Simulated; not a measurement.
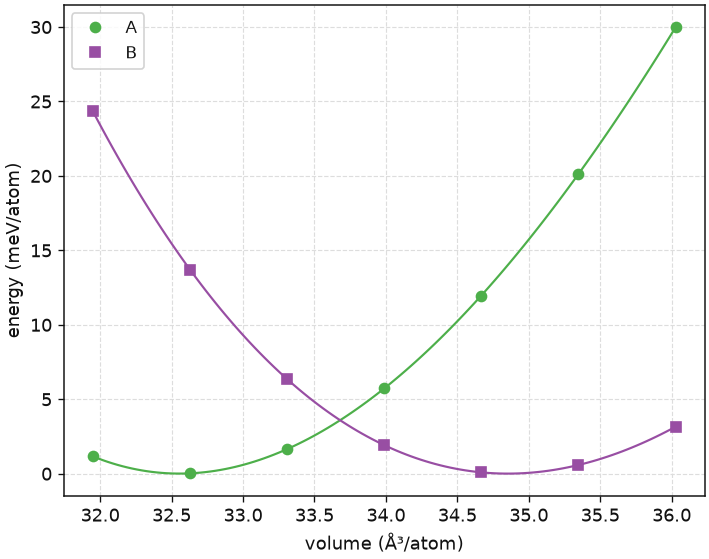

The figure compares two calculations of the energy against volume, each curve from its own zero. The first is for Br, space group Cmce (No. 64).

The cell holds 4 atoms.

Calculation: all-electron LAPW DFT, no spin polarisation; energies at scaled volumes of the given cell, shape and fractions fixed, counted from the fit's minimum, third-order Birch-Murnaghan fit. Level: r2SCAN.

```csv
setting,value
k mesh,7×7×3
occupations,Fermi–Dirac
smearing width,0.05 eV
potentials,"all electron LAPW, scalar relativistic"
program settings,basis error eV/atom 0.002
```

In the second, the level changes from r2SCAN to LDA.

**Which of A and B is the second calculation, and what did the change do?**

A. The equilibrium volume falls from 34.85 to 32.55 Å³/atom (−6.6 %) and the bulk modulus rises from 27.2 to 31.6 GPa (+16 %).

For both, limits of the calculation: the atomic fractions, and in a volume scan the shape, are frozen while scaling, which makes layered, chain and framework solids too stiff.

V0 and the bulk modulus come from third-order Birch–Murnaghan fits.

Wall times with 4 atoms in the input: LDA equation of state, 4.5 min; r2SCAN equation of state, 5.3 min. They ran on 2 threads of Intel Xeon Platinum 8375C (Ice Lake). The times give a sense of scale, and aren't a controlled comparison. The hosts were shared, and the program was a development build.
